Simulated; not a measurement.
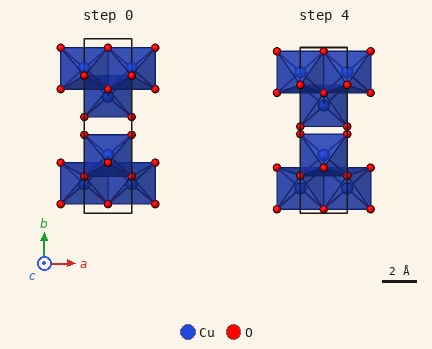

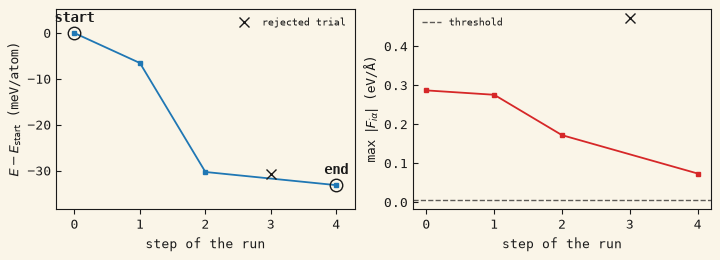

First and last geometry of a relaxation of crystalline CuO2 (set up in Cmcm), with the history of the run. Style: polyhedral. Shown: the conventional cell (2 times the calculation's cell), along the c axis. Lengths and directions refer to the drawn axes.

Theory: DFT PBE+U+D3(BJ), scalar-relativistic, plane waves, PAW.

Input
```yaml
crystal:
  lattice:
    - [1.412615, -5.210747, 0.0]
    - [1.412615, 5.210747, 0.0]
    - [0.0, 0.0, 4.343424]
  atoms:
    - { symbol: Cu, position: [0.832747, 0.167253, 0.25], spin: 0.12 }
    - { symbol: Cu, position: [0.167253, 0.832747, 0.75], spin: 0.12 }
    - { symbol: O, position: [0.448514, 0.551486, 0.25], spin: 0.5 }
    - { symbol: O, position: [0.551486, 0.448514, 0.75], spin: 0.5 }
    - { symbol: O, position: [0.21103, 0.78897, 0.25], spin: 0.29 }
    - { symbol: O, position: [0.78897, 0.21103, 0.75], spin: 0.29 }
basis:
  ecutwfc: 420
kpoints:
  mp_grid: { grid: [14, 14, 8] }
hamiltonian:
  xc: pbe
  dispersion: d3bj
  hubbard: { sites: [{ species: Cu, l: d, u_eff: 4.0 }] }
scf:
  occupations: { method: gaussian, width: 0.1 }
output:
  forces: true
  stress: true
  eigenvalues: true
  populations: true
magnetization:
  spin_polarized: true
relax:
  adjacent_minimum: "off"
  f_tol: 0.005
  max_steps: 80
  cell: { stress_tol: 0.05 }
```

Run as
```bash
dft run input.yaml --threads 2 --pin off --max-ram 5120MiB --backend cpu --events-out ev --progress --plain --runs-dir out
```

> Read the history and describe the run.

The run was cut off at its time limit before the relaxation converged, so the last structure is only a point on the way. After 3 accepted moves (4 points after the start) the energy has fallen by 33.1 meV per atom. The largest force component goes from 0.29 to 0.074 eV/Å. Pressure: −1.07 GPa at the start and −0.20 GPa at the end. The line search rejected the trial step at point 3 of the run, counted from 0. The largest moves relative to the cell, 0.28 Å, are those of O3 and O4. O4 goes along +b. By element the largest moves are O 0.28 Å, Cu 0.18 Å. The drawn cell changes as follows: a 2.825 → 2.800 Å (−0.9 %), b 10.421 → 9.898 Å (−5.0 %), c 4.343 → 4.357 Å (+0.3 %); the volume changes by −5.6 %. Among the contacts that change: Cu1–O6 2.219 → 2.307 Å, Cu1–O5 1.899 → 1.869 Å, Cu1–O3 1.858 → 1.873 Å. Bond angles that change, for instance: Cu2–O5–Cu2 156.3° → 141.5°, O5–Cu2–O5 156.3° → 141.5°, O4–Cu2–O5 97.7° → 102.6°. The space group stays Cmcm (No. 63). The run took 9.2 min on 2 threads of Intel(R) Xeon(R) Platinum 8259CL CPU @ 2.50GHz (Skylake/Cascade Lake) (shared host), peak memory 1.6 GiB.
